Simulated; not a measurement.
System: ScF₃, space group Pm-3m (No. 221).

Structure:
```yaml
crystal:
  lattice:
    - [4.01245, 0.00000, 0.00000]
    - [0.00000, 4.01245, 0.00000]
    - [0.00000, 0.00000, 4.01245]
  atoms:
    - { symbol: Sc, position: [0.00000, 0.00000, 0.00000] }
    - { symbol: F, position: [0.50000, 0.00000, 0.00000] }
    - { symbol: F, position: [0.00000, 0.50000, 0.00000] }
    - { symbol: F, position: [0.00000, 0.00000, 0.50000] }
```

How it was computed, with an electronic-structure code: all atoms of one element of a crystal moved along a line, all else fixed, by plane-wave density functional theory with PAW datasets, free energies less that of the undisturbed cell; scalar-relativistic. Level: LDA, no spin polarisation.

```json
{"setting": "wave cutoff", "value": "420 eV"}
{"setting": "k mesh", "value": "6×6×6"}
{"setting": "occupations", "value": "Gaussian"}
{"setting": "smearing width", "value": "0.05 eV"}
{"setting": "k shift", "value": "(0, 0, 0) (mesh steps)"}
{"setting": "start", "value": "as given"}
{"setting": "moved element", "value": "F"}
{"setting": "direction", "value": "(-1, 0, 0) (Cartesian unit vector)"}
```

The points at displacement −0.15, −0.05, 0.1 and 0.2 follow from computed ones by symmetry.

Predict the energy change and force along the direction (sum over moved atoms) against displacement. The displacement takes the values −0.200, −0.150, −0.100, −0.050, 0.000, 0.025, 0.050, 0.075, 0.100, 0.125, 0.150, 0.175, 0.200 Å.

The energy rises on both sides of the starting structure, which is therefore the lowest of these points. The energy change is 0.2093 eV/cell at displacement −0.200 Å and 0.2093 eV/cell at 0.200 Å; the lowest computed point is at displacement 0.000 Å (0.0000 eV/cell), and no other minimum shows. The force along the direction (sum over moved atoms) falls from 2.50 eV/Å at displacement −0.200 Å to −2.50 eV/Å at 0.200 Å, and changes sign near 0.000 Å. The harmonic force constant k (E = k x²/2 near the start) is 8.43 eV/Å².

```tsv
displacement (Å)	energy change (eV/cell)	force along the direction (sum over moved atoms) (eV/Å)
-0.200	0.2093	2.50
-0.150	0.1077	1.61
-0.100	0.0447	0.94
-0.050	0.0107	0.43
0.000	0.0000	0.00
0.025	0.0026	-0.21
0.050	0.0107	-0.43
0.075	0.0245	-0.68
0.100	0.0447	-0.94
0.125	0.0721	-1.25
0.150	0.1077	-1.61
0.175	0.1529	-2.02
0.200	0.2093	-2.50
```

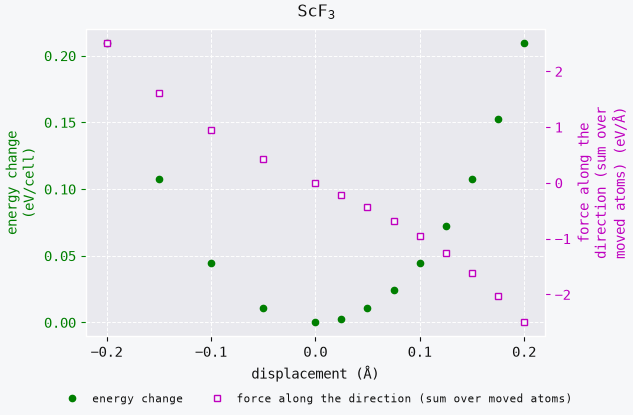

Caveats: reference crystal is not relaxed.

Time and hardware: 9 of the runs behind this (LDA single point; inputs of 4 atoms) took 1.6 to 8.8 s of wall time each (median 5.3 s), on one thread of Arm Neoverse V1 or Arm Neoverse V2. Launch command: `dft run input.yaml --threads 1 --pin off --max-ram 2560MiB --backend cpu --events-out ev --progress --plain --runs-dir out`. The hosts were shared with other jobs. The program was a development build.
